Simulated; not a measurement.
Input

```
crystal:
  lattice:
    - [3.4841175505, -3.4841175505, 0.0]
    - [3.4841175505, 3.4841175505, 0.0]
    - [0.0, 0.0, 5.2147524653]
  atoms:
    - { symbol: Zr, position: [1.0, 0.0, 0.0] }
    - { symbol: Ti, position: [0.5, 0.5, 0.0] }
    - { symbol: Ti, position: [0.0, 0.5, 0.5] }
    - { symbol: Zr, position: [0.5, 0.0, 0.5] }
    - { symbol: O, position: [0.25, 0.75, 0.3201615642] }
    - { symbol: O, position: [0.75, 0.25, 0.3201615642] }
    - { symbol: O, position: [0.25, 0.75, 0.8201615642] }
    - { symbol: O, position: [0.75, 0.25, 0.8201615642] }
    - { symbol: O, position: [0.75, 0.75, 0.6798384358] }
    - { symbol: O, position: [0.25, 0.25, 0.6798384358] }
    - { symbol: O, position: [0.25, 0.25, 0.1798384358] }
    - { symbol: O, position: [0.75, 0.75, 0.1798384358] }
basis:
  ecutwfc: 500
kpoints:
  mp_grid: { grid: [6, 6, 6] }
hamiltonian:
  xc: r2scan
scf:
  occupations: { method: gaussian, width: 0.02 }
output:
  forces: true
  stress: true
  eigenvalues: true
  write_density: true
  write_potential: true
  elf: true
  volumetric_format: npy
relax:
  adjacent_minimum: "off"
  f_tol: 0.015
  max_steps: 60
  cell: { stress_tol: 0.15 }
```

Command:

```sh
dft run input.yaml --threads 2 --pin off --max-ram 5120MiB --backend cpu --events-out ev --progress --plain --runs-dir out
```

Below, planes, directions and counts refer to the conventional cell (a = 5.09 Å, b = 5.09 Å, c = 4.88 Å, α = 90.00°, β = 90.00°, γ = 90.00°).

The fields are those of the run's last geometry, not of the input's.

Space group P4/nbm; a cell that goes back to a database of computed crystals (as listed there, or changed since), not necessarily the ambient phase; computed without spin polarisation.

The calculation used DFT r2SCAN, scalar-relativistic, plane waves, PAW.

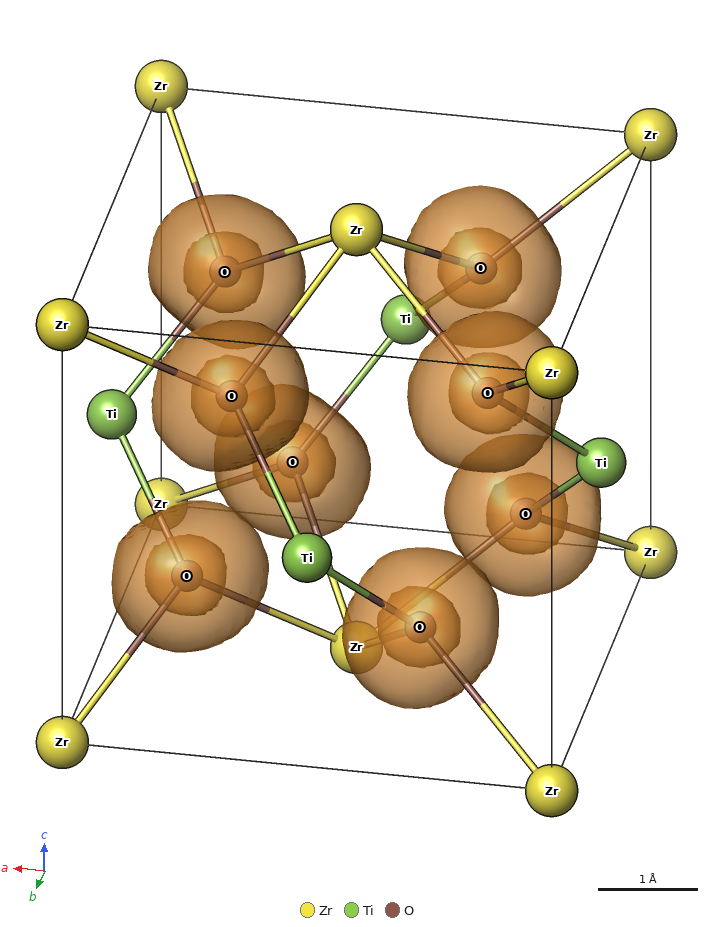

ZrTiO$_{4}$. Isosurface of the ELF at 0.75 (orange), seen at an oblique angle. Core shells and regions of very low density are left out. Sticks mark near contacts.

In a PAW calculation such maps are meaningful between the atoms, not at the nuclei.

Question: Identify the bonds, lone pairs and shells in this picture.

Answer: At this value the surface marks out eight regions wrapped around O (the valence shell of each), counted in one cell of 12 atoms. Regions shared between cells count once.

Values along some short contacts:
Ti–O (1.86 Å): the ELF peaks at about 0.80 in the valence shell of O, 0.6 Å from its nucleus, and is about 0.30 at the midpoint; no shared electron pair shows on this line. Zr–O (2.20 Å): the ELF peaks at about 0.85 in the valence shell of O, 0.6 Å from its nucleus, and drops to about 0.15 between the two atoms; no localised pair shows between them.

Cost: the r2SCAN cell relaxation behind this (12 atoms in its input) needed 2.2 min on 2 threads of Intel Xeon 6975P-C (Granite Rapids), with a peak memory of 1 GiB. The host was shared, so the time is rough. The program was a development build.
